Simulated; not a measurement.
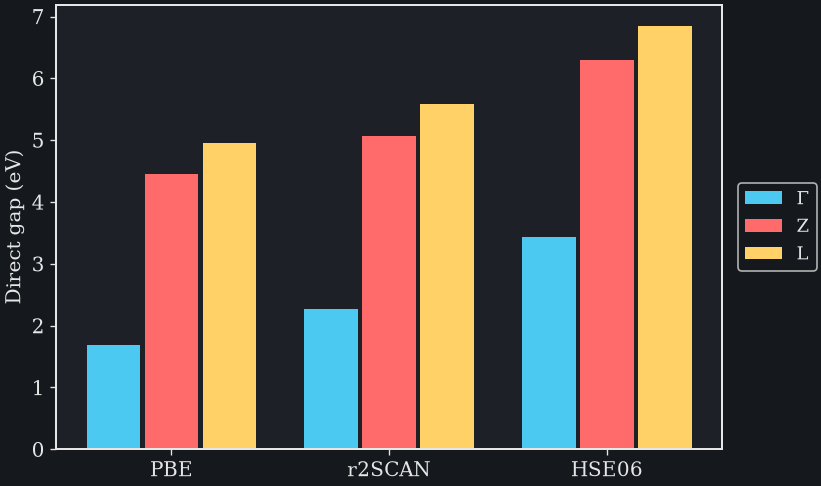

Direct gap at each named k point, by several methods on one cell of ZnSnO3, space group R-3 (No. 148), 10 atoms in the primitive cell, relaxed with r2SCAN; a = 5.299 Å, c = 14.060 Å (hexagonal axes). All runs are without spin-orbit coupling and carry no moments. In reduced coordinates of the cell that was run, Z is (0.5, 0.5, 0.5) and L is (0.5, 0, 0). The cell is at 8 GPa in PBE. The smallest gap is indirect or lies off these points.

| method | program | Γ (eV) | Z (eV) | L (eV) |
| --- | --- | --- | --- | --- |
| PBE | unnamed code | 1.68 | 4.46 | 4.95 |
| r2SCAN | unnamed code | 2.27 | 5.06 | 5.59 |
| HSE06 | unnamed code | 3.43 | 6.29 | 6.85 |

### One method is left out: PBE0. Predict its row. It was run as: PBE0, built-in PAW set, 4×4×4 k mesh, 420 eV cutoff, fixed occupations.

PBE0 keeps the long-range exact exchange that HSE06 screens off, so it lies above HSE06, here by 0.71 eV at Γ. PBE0 gives 4.14 eV at Γ, 7.04 eV at Z and 7.62 eV at L, which is +2.46 eV from PBE at Γ.

### Does PBE0 open these direct gaps by one amount over PBE?

The shifts are +2.46 eV at Γ, +2.58 eV at Z and +2.67 eV at L, and at points that aren't plotted +2.68 eV (F), +2.72 eV (B) and +2.70 eV (Q): over the named points that both runs hold, a spread of 0.26 eV on a mean of 2.63 eV, so one shift describes them only roughly.

### How do the methods rank at Γ?

From low to high: PBE 1.68, r2SCAN 2.27, HSE06 3.43, PBE0 4.14 eV.

Settings. PBE: built-in PAW set, 6×6×6 k mesh, 420 eV cutoff, Fermi-Dirac smearing of 0.02 eV. r2SCAN: built-in PAW set, 6×6×6 k mesh, 500 eV cutoff, fixed occupations. HSE06: built-in PAW set, 4×4×4 k mesh, 420 eV cutoff, fixed occupations.

The cell comes from a database of computed structures, and whether it is the stable form of this composition wasn't checked. r2SCAN, HSE06 and PBE0: the PAW data sets were made with another functional. LDA, GGA and most meta-GGA functionals understate gaps. HSE06 and PBE0: the k mesh is thin for exact exchange. Over all k points computed the smallest gap is 1.62 eV in PBE, 2.20 eV in r2SCAN, 3.36 eV in HSE06 and 4.06 eV in PBE0. In reduced coordinates of the cell that was run, F is (0.5, 0.5, 0), B is (0.762, 0.5, 0.238) and Q is (0.631, 0.369, 0).

Wall times with 10 atoms in the input: PBE band structure, 8.1 s; r2SCAN single point, 13 s; PBE0 single point, 2.4 min; HSE06 single point, 2.5 min. They ran on 4 threads of Arm Neoverse V1. Launch command: `dft run input.yaml --threads 4 --pin off --max-ram 6451MiB --backend cpu --events-out ev --progress --plain --runs-dir out`. The times give a sense of scale, and aren't a controlled comparison. The hosts were shared with other jobs. The program was a development build.
